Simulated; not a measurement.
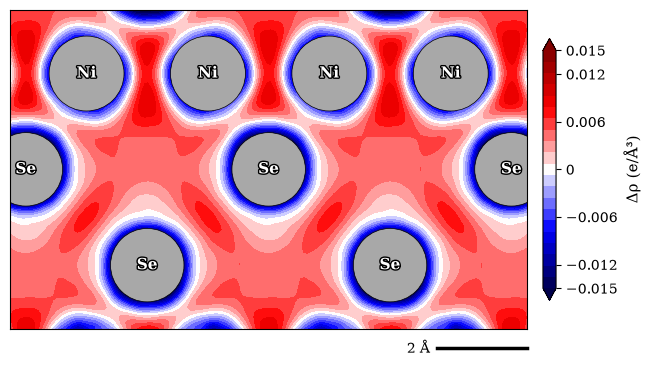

NiSe. Difference of the valence pseudo-densities of two functionals at the same geometry, on the (110) plane of the calculation cell: PBE less BLYP.

Both computed with an electronic-structure code (plane waves, PAW), on the same k-point mesh. Grey discs cover the atomic cores.

```
CELL_PARAMETERS angstrom
3.66130 0.00000 0.00000
-1.83065 3.17078 0.00000
0.00000 0.00000 5.35620
ATOMIC_POSITIONS crystal
Se 0.66667 0.33333 0.75000
Se 0.33333 0.66667 0.25000
Ni 0.00000 0.00000 0.50000
Ni 0.00000 0.00000 0.00000
```

### What does the difference map show?

Against BLYP, PBE gives less density around Se (−0.005 e/Å³ on average at 1.0 Å from the nucleus) and more density in the space between the atoms (+0.005 e/Å³ on average).

Time and hardware: of two timed runs behind this (inputs of 4 atoms), the shorter took 21 s of wall time and the longer 24 s, on 2 threads of Intel Xeon at 2.5 GHz (Skylake/Cascade Lake). The hosts were shared with other jobs. The program was a development build.
